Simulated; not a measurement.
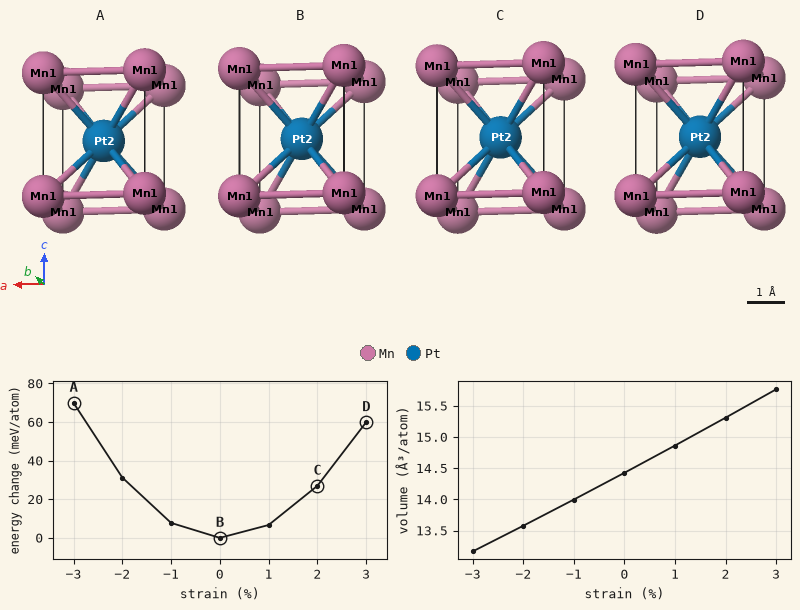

Members of a series of calculations on crystalline MnPt (set up in P4/mmm), marked on the first curve. Style: ball-and-stick. Shown: the cell of the calculation, from a free direction.

All numbers below come from DFT PBEsol, scalar-relativistic, plane waves, PAW. (plane-wave cutoff 420 eV; k-point mesh 14 × 14 × 12; occupations gaussian; smearing width 0.1 eV; collinear spin)

Question: Which kind of strain is it, and how does the structure respond?

Answer: Equal strain along all axes, cell held, atoms relaxed. A (strain −3.0 %): energy change 70.0 meV/atom, volume 13.17 Å³ per atom. B (strain 0.0 %): energy change 0.0 meV/atom, volume 14.43 Å³ per atom. C (strain 2.0 %): energy change 27.0 meV/atom, volume 15.31 Å³ per atom. D (strain 3.0 %): energy change 59.9 meV/atom, volume 15.76 Å³ per atom. The rest compares A with D. Cell: a = b 2.790 → 2.963 Å (+6.2 %), c 3.382 → 3.592 Å (+6.2 %). Volume +19.7 %. Among the bonded contacts that change: Mn–Mn 2.790 → 2.963 Å, Pt–Pt 2.790 → 2.963 Å, Mn–Pt 2.599 → 2.759 Å.

Time and hardware: 7 of the runs behind this (PBEsol single point; inputs of 2 atoms) needed 32 to 42 s of wall time each (median 37 s), on one thread (processor not recorded). The program was a development build.
